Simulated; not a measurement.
System: a slab cut from HfS₂ (slab content Hf₂S₂), space group P-3m1 (No. 164).

Starting cell:
```xyz
3
Lattice="3.5923 0.0000 0.0000 -1.7961 3.1110 0.0000 0.0000 0.0000 5.9463" Properties=species:S:1:pos:R:3 pbc="T T T"
Hf    0.0000    0.0000    0.0000
S     1.7961    1.0370    4.4966
S     0.0000    2.0740    1.4497
```

Method: spacing and rumpling of the atomic planes of a slab cut from the relaxed bulk cell along the Miller plane (conventional indices), bottom to top, after all atoms relax, plane waves with PAW datasets, Γ-centred k mesh. Level: PBEsol, no spin polarisation.

space group in which the indices count 164; Miller index h 0; Miller index k 0; Miller index l 1; top plane Hf; bottom plane Hf; planes 4; surface cell (1, 1); slab thickness as cut 5.95 Å; vacuum 15 Å; surface area 11.18 Å²; surface a 3.592 Å; surface b 3.592 Å; surface angle 120 °; slab atoms 4; excess atoms Hf1; wave cutoff 420 eV; k mesh 9×9×1; occupations Gaussian; smearing width 0.05 eV; boundary dipole corrected.

Predict the spacing change of each pair of planes. The cases: 1–2; 2–3; 3–4.

1–2 gives −0.244 Å, 3–4 −0.244 Å and 2–3 0.115 Å.

```tsv
pair of planes	spacing change (Å)	spacing to next (Å)	content of the two planes
1–2	-0.244	1.206	Hf and S
2–3	0.115	3.161	S and S
3–4	-0.244	1.206	S and Hf
```

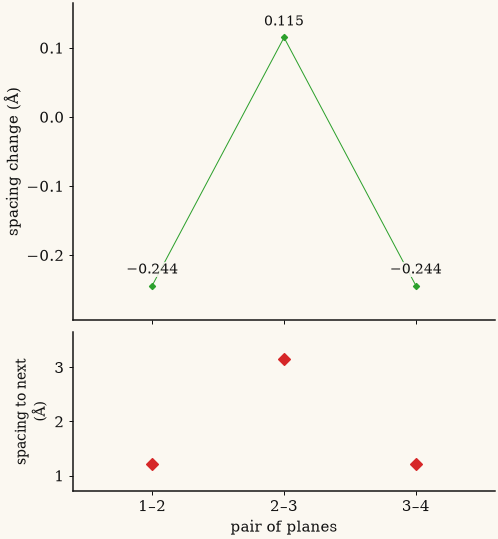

Limits of the calculation: a crossing between the sampled k points may be missed; odd k mesh can miss points on the zone edge; the slab's middle relaxes too; xc potential rough in thin density.

Wall time of the runs, where recorded: PBEsol single point (4 atoms), 14 s; PBEsol relaxation (4 atoms), 53 s; PBEsol cell relaxation (3 atoms), 65 s. They ran on one thread of Arm Neoverse V2. Launch command of the longest: `dft run input.yaml --threads 1 --pin off --max-ram 4096MiB --backend cpu --events-out ev --progress --plain --runs-dir out`. This isn't a like-for-like benchmark. The hosts were shared, and the program was a development build.
